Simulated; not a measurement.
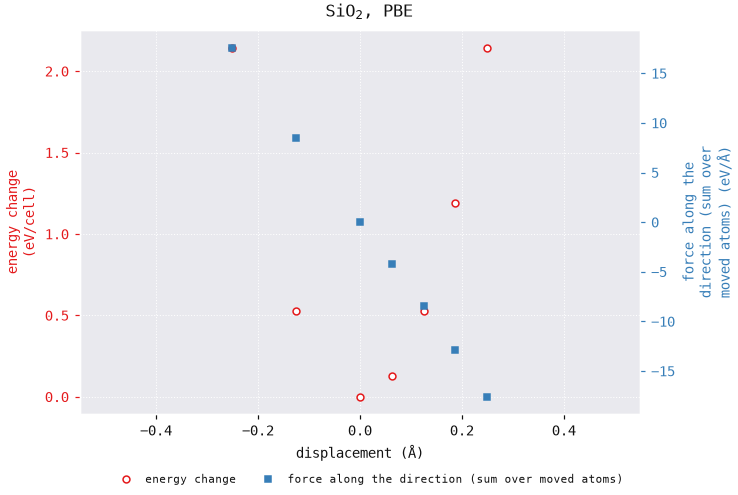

The plot gives the computed energy change and force along the direction (sum over moved atoms) against displacement for SiO₂, space group I-42d (No. 122).

The given structure:
```
CELL_PARAMETERS angstrom
-2.51337 2.51337 3.68939
2.51337 -2.51337 3.68939
2.51337 2.51337 -3.68939
ATOMIC_POSITIONS crystal
Si 0.00000 0.00000 0.00000
Si 0.75000 0.25000 0.50000
O 0.96701 0.62500 0.84201
O 0.37500 0.21701 0.34201
O 0.78299 0.12500 0.15799
O 0.87500 0.03299 0.65799
```

How it was computed, with an electronic-structure code: all atoms of one element of a crystal moved along a line, all else fixed, by plane-wave density functional theory with PAW datasets, free energies less that of the undisturbed cell; scalar-relativistic. Level: PBE, no spin polarisation.

wave cutoff 420 eV; k mesh 6×6×6; occupations Gaussian; smearing width 0.05 eV; k shift (0, 0, 0) (mesh steps); start relaxed; moved element O; direction (0.7071, −0.7071, 0) (Cartesian unit vector).

The points at displacement −0.375, −0.125, 0.25 and 0.5 follow from computed ones by symmetry.

The points at displacement −0.5000 Å, −0.3750 Å, 0.3125 Å, 0.3750 Å, 0.4375 Å and 0.5000 Å are left out of the plot. What values does the calculation give there?

```csv
displacement (Å),energy change (eV/cell),force along the direction (sum over moved atoms) (eV/Å)
-0.5000,9.09,38.3
-0.3750,4.97,27.7
0.3125,3.40,-22.5
0.3750,4.97,-27.7
0.4375,6.86,-33.0
0.5000,9.09,-38.3
```

Run times: 9 of the runs behind this (PBE single point; inputs of 6 atoms) took 4.7 to 15 s of wall time each (median 11 s), on one thread of Arm Neoverse V2. Launch command: `dft run input.yaml --threads 1 --pin off --max-ram 2560MiB --backend cpu --events-out ev --progress --plain --runs-dir out`. The hosts were shared with other jobs. The program was a development build.
